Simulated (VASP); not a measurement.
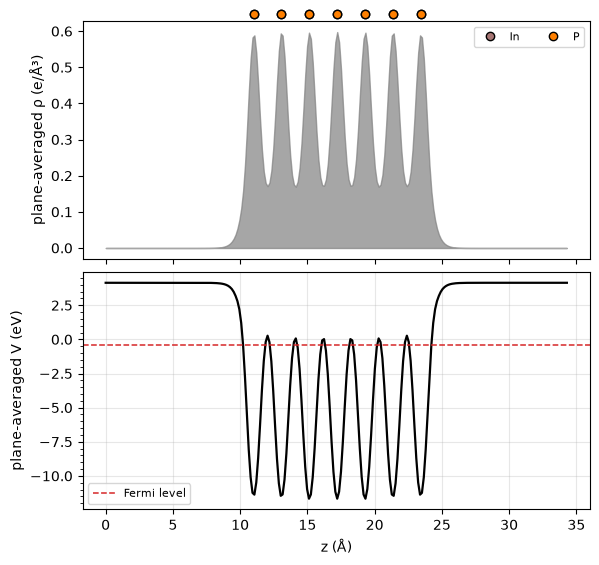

The picture shows: InP (slab). Plane average of the electrostatic potential energy of an electron and of the valence pseudo-density across the slab. Circles mark the heights of the atoms.

Not relaxed (largest force 1.5 eV/Å).

Method: Kohn-Sham DFT of a periodic cell, PBEsol, VASP PAW PBE potentials, recommended in VASP.

In a PAW calculation such maps are meaningful between the atoms, not at the nuclei.

How far above the Fermi level of the calculation is the vacuum level?

4.6 eV. The slab has a gap, so where the Fermi level lies in it, or at its edge, is a convention, and this isn't a work function in the metallic sense.

How thick is the slab, and how wide the vacuum?

The outermost nuclei are 12.4 Å apart, in 7 atomic planes; the rest of the cell's height, 22.0 Å, is vacuum.

Run time: the VASP run behind this took 8.7 min on 8 MPI ranks of AMD EPYC 7R43 (Zen 3). Command: `mpirun -np 8 vasp_std > vasp.out`. The host was shared with other jobs.
